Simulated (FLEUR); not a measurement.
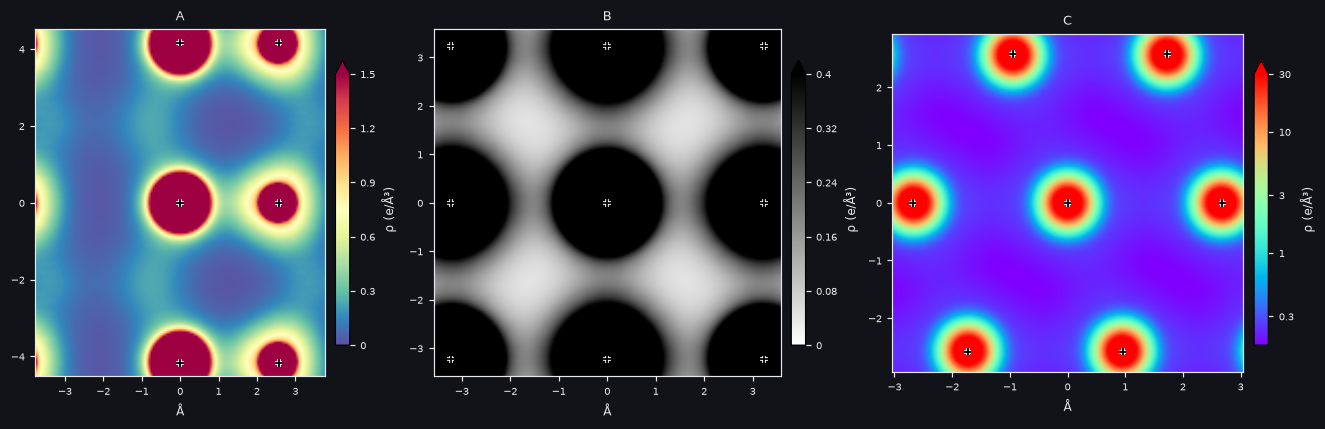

The electron density of 3 systems, each on a plane through atoms (crosses mark nuclei in the plane).

All numbers below come from FLEUR, Kohn-Sham DFT of a periodic cell, PBE, all-electron.

System 1: TePb, the (001) plane of the conventional cell. Space group Fm-3m.

```yaml
crystal:
  lattice:
    - [6.46200, 0.00000, 0.00000]
    - [0.00000, 6.46200, 0.00000]
    - [0.00000, 0.00000, 6.46200]
  atoms:
    - { symbol: Pb, position: [0.00000, 0.00000, 0.00000] }
    - { symbol: Pb, position: [0.50000, 0.50000, 0.00000] }
    - { symbol: Pb, position: [0.50000, 0.00000, 0.50000] }
    - { symbol: Pb, position: [0.00000, 0.50000, 0.50000] }
    - { symbol: Te, position: [0.50000, 0.00000, 0.00000] }
    - { symbol: Te, position: [0.00000, 0.50000, 0.00000] }
    - { symbol: Te, position: [0.00000, 0.00000, 0.50000] }
    - { symbol: Te, position: [0.50000, 0.50000, 0.50000] }
```

System 2: InP, the (11̄0) plane of the conventional cell. Space group P6₃mc; a structure from a database of computed crystals, not necessarily the ambient phase.

```yaml
crystal:
  lattice:
    - [4.16811, 0.00000, 0.00000]
    - [-2.08406, 3.60969, 0.00000]
    - [0.00000, 0.00000, 6.83999]
  atoms:
    - { symbol: In, position: [0.33333, 0.66667, 0.00020] }
    - { symbol: In, position: [0.66667, 0.33333, 0.50020] }
    - { symbol: P, position: [0.33333, 0.66667, 0.37480] }
    - { symbol: P, position: [0.66667, 0.33333, 0.87480] }
```

System 3: Al, the (001) plane of the conventional cell. Space group P-1; a structure from a database of computed crystals, not necessarily the ambient phase; changed on purpose from its base cell (cell strained at random at fixed volume).

```xyz
1
Lattice="1.5924 1.5257 1.5328 -1.6310 1.5829 -1.5514 -1.6604 -1.5443 1.6194" Properties=species:S:1:pos:R:3 pbc="T T T"
Al   -0.8495    0.7822    0.8004
```

Question: Match each panel to its system.

Answer: Panel A is system 2, InP: the plane holds In and P. In–P (2.56 Å): ρ is about 0.44 e/Å³ halfway. Panel B is system 1, TePb: the plane holds Pb and Te. Te–Pb (3.23 Å): ρ at the midpoint is about 0.2 e/Å³. Panel C is system 3, Al: the plane holds Al. Al–Al (2.69 Å): the density is about 0.24 e/Å³ at the midpoint.

Wall times: PBE band structure (2 atoms), 67 s; PBE single point (2 runs), 3.4 to 3.9 min each. They ran on one thread of various Arm Neoverse and Intel Xeon processors. Launch command of the longest: `inpgen -f crystal.txt -profile fastHighL; fleur`. This isn't a like-for-like benchmark. The hosts were shared with other jobs.
